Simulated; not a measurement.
System: a (110) slab cut from CoSi$_{2}$ (Fm-3m), of composition Co$_{4}$Si$_{8}$Ni (not the bulk's), ended by CoSi₂ planes, 13 atoms in the cell.

```yaml
crystal:
  lattice:
    - [3.75651, 0.00000, 0.00000]
    - [0.00000, 5.31251, 0.00000]
    - [0.00000, 0.00000, 24.63477]
  atoms:
    - { symbol: Co, position: [0.50000, 0.50000, 0.34504] }
    - { symbol: Si, position: [0.00000, 0.75000, 0.34504] }
    - { symbol: Si, position: [0.00000, 0.25000, 0.34504] }
    - { symbol: Co, position: [0.00000, 0.00000, 0.42128] }
    - { symbol: Si, position: [0.50000, 0.25000, 0.42128] }
    - { symbol: Si, position: [0.50000, 0.75000, 0.42128] }
    - { symbol: Co, position: [0.50000, 0.50000, 0.49688] }
    - { symbol: Si, position: [0.00000, 0.75201, 0.49850] }
    - { symbol: Si, position: [0.00000, 0.24799, 0.49850] }
    - { symbol: Co, position: [0.00000, 0.00000, 0.57451] }
    - { symbol: Si, position: [0.50000, 0.24932, 0.57177] }
    - { symbol: Si, position: [0.50000, 0.75068, 0.57177] }
    - { symbol: Ni, position: [0.00000, 0.50000, 0.55165] }
```

DFT PBEsol, scalar-relativistic, plane waves, PAW, spin-polarised, 8×6×1 k mesh, 420 eV cutoff, Gaussian smearing of 0.1 eV.

What does the potential across the slab give for the work function?

The work function is 4.73 eV at the right face and 5.03 eV at the left. The vacuum levels differ by 0.31 eV, so the slab carries a dipole along its normal. The outermost atoms are 5.7 Å apart, which leaves 19.0 Å of vacuum in a cell 24.6 Å high.

The atoms aren't at rest in this cell (largest force 11.2 eV/Å), so the relaxed material can differ. Some starting moments didn't survive the run.

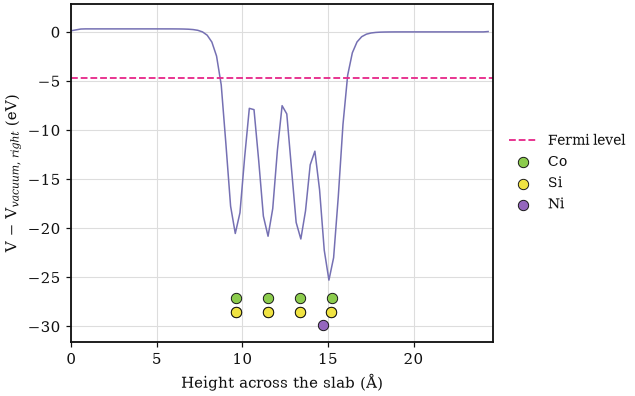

Plane-averaged electrostatic potential energy of an electron across the slab; circles at the bottom mark the heights of the atoms.

Time and hardware: the PBEsol single point behind this (13 atoms in its input) needed 71 s of wall time on 4 threads of Arm Neoverse V2, with a peak memory of 1.8 GiB. Command: `dft run input.yaml --threads 4 --pin off --max-ram 10240MiB --backend cpu --events-out ev --progress --plain --runs-dir out`. The host was shared, so the time is rough. The program was a development build.
